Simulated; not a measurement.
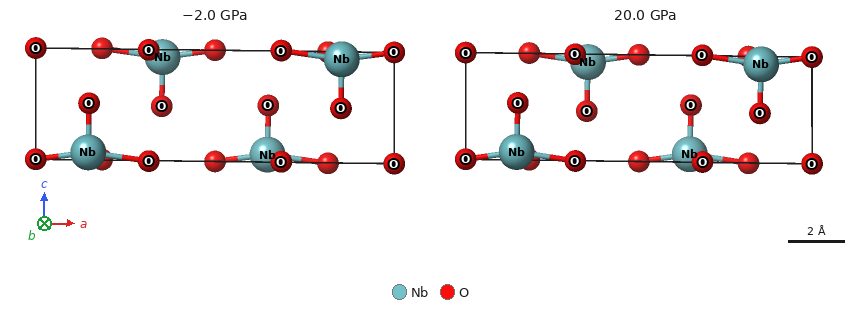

Crystalline Nb2O5 (set up in C2/m), relaxed (cell and atoms) at several target pressures. The picture shows the first and the last member. Style: ball-and-stick. Shown: the conventional cell (2 times the calculation's cell), along the b axis. Lengths and directions refer to the drawn axes.

Computed with an electronic-structure code: DFT r2SCAN, scalar-relativistic, plane waves, PAW. Set-up: plane-wave cutoff 500 eV; k-point mesh 6 × 6 × 6; occupations gaussian; smearing width 0.02 eV; no spin polarisation; cell and atoms relaxed; force threshold 0.008 eV/Å.

```tsv
pressure (GPa)	volume (Å³/atom)	a (Å)	b (Å)	c (Å)	band gap (eV)
−2.0	14.221	12.931	3.838	4.012	2.78
0.0	14.026	12.895	3.824	3.983	2.74
2.0	?	?	?	?	?
5.0	13.626	12.800	3.792	3.930	2.68
10.0	13.298	12.703	3.764	3.894	2.66
20.0	12.750	12.491	3.714	3.848	2.71
```

Estimate the missing row from the others, and compare with the calculation.

Answer. Murnaghan's form V = V₀(1 + B′P/B₀)^(−1/B′), with V₀ = 14.026 Å³ from the row at zero pressure, fits the other rows with B₀ = 159 GPa and B′ = 5.64 (largest miss 0.011 Å³). At 2.0 GPa it gives 14.026 × (1 + 5.64 × 2.0/159)^(−1/5.64) = 13.857 Å³ per atom. The calculation gives 13.853 Å³/atom (a = 12.857 Å, b = 3.811 Å, c = 3.958 Å). The estimate is 0.004 Å³/atom too high. For the gap a parabola through the rows −2.0, 0.0, 5.0 gives 2.71 eV, and the calculation 2.70 eV (semilocal gaps, lower than measured ones as a rule). From the first member to the last: Nb–O 2.241 → 2.079 Å, Nb–Nb 3.346 → 3.233 Å, Nb–O 2.000 → 1.933 Å.

The whole series:

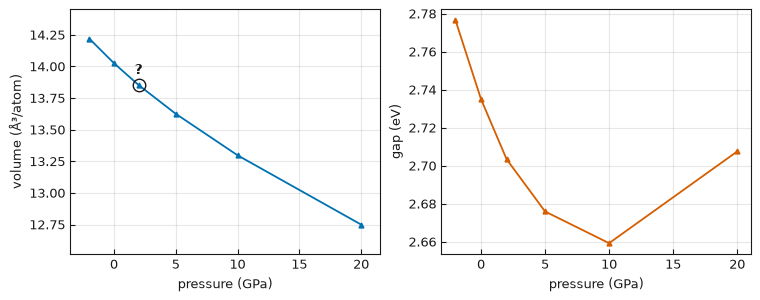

Whether another phase lies lower wasn't checked.

Run times: 6 of the runs behind this (inputs of 7 atoms) took 41 to 79 s of wall time each (median 51 s), on 2 threads of Arm Neoverse V2 or virtual AMD Turin (Zen 5). Of these: r2SCAN cell relaxation, 79 s. Launch command: `dft run input.yaml --threads 2 --pin off --max-ram 5120MiB --backend cpu --events-out ev --progress --plain --runs-dir out`. The hosts were shared, so the times are rough. The program was a development build.
